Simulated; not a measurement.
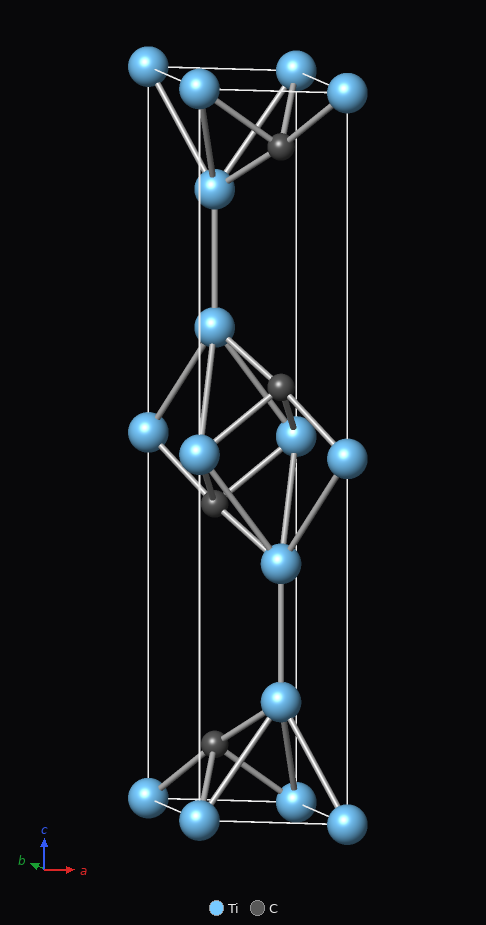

A ball-and-stick rendering, viewed slightly off an axis. One conventional unit cell is outlined, and atoms on its boundary appear in each equivalent place.

Ti$_{3}$C$_{2}$, space group P6_3/mmc (No. 194), a = 3.072 Å, b = 3.072 Å, c = 15.153 Å, α = 90.00°, β = 90.00°, γ = 120.00°. Source of the structure: a structure listed in the Materials Project. Earlier steps of the study may have refined or changed the cell and positions. It went into a calculation with the program.

This one geometry was computed with an electronic-structure code (DFT, plane waves, PAW) at three levels of theory: r2SCAN, PBEsol and PBE.

Q: Which level gives the highest pressure at this volume, and what does that say about its equilibrium volume?

A: Highest: PBE (0.0 GPa), which points to the largest equilibrium volume. Lowest, with the smallest volume: PBEsol (-5.5 GPa). Levels within 0.5 GPa of each other can't be told apart.

Q: How does the band gap change with the level of theory?

A: All levels give a metal.

Q: Collect the results in a table.

A:
| level | cutoff (eV) | k-mesh of the run's cell | gap (eV) | pressure (GPa) |
| --- | --- | --- | --- | --- |
| r2SCAN | 500 | 12×12×4 | metal | -1.4 |
| PBEsol | 420 | 12×12×4 | metal | -5.5 |
| PBE | 420 | 12×12×4 | metal | 0.0 |

Gaps are taken on the k-mesh, the band path or extra points of each run.

Wall time of the runs with 10 atoms in the input: PBEsol single point, 85 s; PBE single point, 89 s; r2SCAN single point, 1.9 min. They ran on 2 threads of Arm Neoverse V2. Launch command: `dft run input.yaml --threads 2 --pin off --max-ram 5120MiB --backend cpu --events-out ev --progress --plain --runs-dir out`. This isn't a like-for-like benchmark. The hosts were shared, and the program was a development build.
